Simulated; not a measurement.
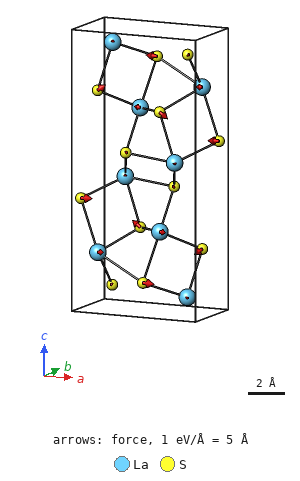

Starting geometry of a crystal of La2S3 (set up in Pnma) with the computed forces as red arrows. The picture is a ball-and-stick view of the cell of the calculation, seen from a free direction.

Method: DFT, r2SCAN, plane-wave PAW, default files, scalar-relativistic. Set-up: plane-wave cutoff 500 eV; k-point mesh 3 × 5 × 2; occupations fermi dirac; smearing width 0.02 eV; no spin polarisation; atoms relaxed in a fixed cell; force threshold 0.02 eV/Å; at most 60 steps.

Is this structure relaxed? If not, where do the atoms go?

Answer. It isn't relaxed: the largest force vector, on S atoms, is 0.15 eV/Å. The atoms end up moving mostly along the starting forces (cosine between the two patterns 0.90). The energy falls by 1.0 meV per atom in 3 accepted moves (4 points after the start). Largest force component: 0.15 eV/Å at the start, 0.0043 eV/Å at the end. The line search rejected the trial step at point 1 of the run, counted from 0. The largest moves, 0.037 Å, are those of S atoms. Largest moves by element: S 0.037 Å, La 0.019 Å. The cell doesn't change. Some distances before and after: La–S 3.167 → 3.193 Å, La–S 3.162 → 3.137 Å, La–S 3.076 → 3.095 Å, La–S 3.087 → 3.106 Å. The space group stays Pnma (No. 62). The run took roughly 5 core-minutes on a shared host.
